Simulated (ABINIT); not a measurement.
**Geometry relaxation of ZrS (part 3 of 3)**

ZrS (Fm-3m, 2 atoms in the cell); Kohn-Sham DFT of a periodic cell, LDA, JTH PAW LDA v2.0, no spin polarisation (ABINIT 10.8.3); cutoff 544.23 eV, 7×7×7 k-mesh, fermi-dirac of 0.05 eV. The structure derives from an entry of the Crystallography Open Database.

Geometry of the input (Å; fractional positions):
```
0.0000  2.6250  2.6250
2.6250  0.0000  2.6250
2.6250  2.6250  0.0000
Zr 0.0000  0.0000  0.0000
S  0.5000  0.5000  0.5000
```

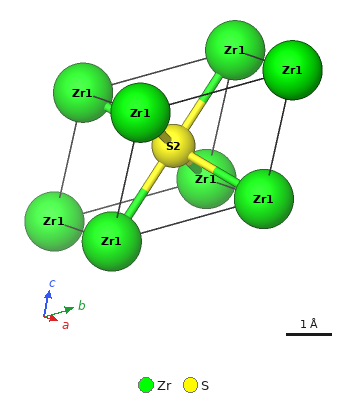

The geometry at step 2 of the log (ball-and-stick view of the cell of the calculation, seen slightly off an axis; atoms are numbered from 1 in the order of the input).

### Trajectory as extended XYZ (Å, eV, eV/Å), 5 frames, from step=0 to step=4
```
2
Lattice="0.0000 2.6250 2.6250 2.6250 0.0000 2.6250 2.6250 2.6250 0.0000" Properties=species:S:1:pos:R:3:forces:R:3 step=0 energy=-1582.70505
Zr    0.0000    0.0000    0.0000    0.0000   0.0000   0.0000
S     2.6250    2.6250    2.6250    0.0000   0.0000   0.0000
2
Lattice="0.0000 2.6009 2.6009 2.6009 0.0000 2.6009 2.6009 2.6009 0.0000" Properties=species:S:1:pos:R:3:forces:R:3 step=1 energy=-1582.75040
Zr    0.0000    0.0000    0.0000    0.0000   0.0000   0.0000
S     2.6009    2.6009    2.6009    0.0000   0.0000   0.0000
2
Lattice="0.0000 2.5633 2.5633 2.5633 0.0000 2.5633 2.5633 2.5633 0.0000" Properties=species:S:1:pos:R:3:forces:R:3 step=2 energy=-1582.77469
Zr    0.0000    0.0000    0.0000    0.0000   0.0000   0.0000
S     2.5633    2.5633    2.5633    0.0000   0.0000   0.0000
2
Lattice="0.0000 2.5673 2.5673 2.5673 0.0000 2.5673 2.5673 2.5673 0.0000" Properties=species:S:1:pos:R:3:forces:R:3 step=3 energy=-1582.77503
Zr    0.0000    0.0000    0.0000    0.0000   0.0000   0.0000
S     2.5673    2.5673    2.5673    0.0000   0.0000   0.0000
2
Lattice="0.0000 2.5672 2.5672 2.5672 0.0000 2.5672 2.5672 2.5672 0.0000" Properties=species:S:1:pos:R:3:forces:R:3 step=4 energy=-1582.77503
Zr    0.0000    0.0000    0.0000    0.0000   0.0000   0.0000
S     2.5672    2.5672    2.5672    0.0000   0.0000   0.0000
```

### Results in brief

| quantity | value |
| --- | --- |
| outcome | converged |
| space group (tolerance 0.01 Å) | Fm-3m (225) |
| electrons treated | 18 |
| free energy | −1582.7750 eV |
| Fermi energy | 13.200 eV |
| gap on the k-point mesh | none (metallic) |
| pressure | 0.00 GPa |
| final volume | 33.84 Å³ |
| largest force (length of the vector) at the end | under 0.001 eV/Å |
| final cell | a = 3.631 Å, b = 3.631 Å, c = 3.631 Å, α = 60.00°, β = 60.00°, γ = 60.00° |
| hardware | 1 thread of Arm Neoverse V1, 112 GiB of memory available, shared host |
| wall time | 45 s |
| peak memory | 0.11 GiB |
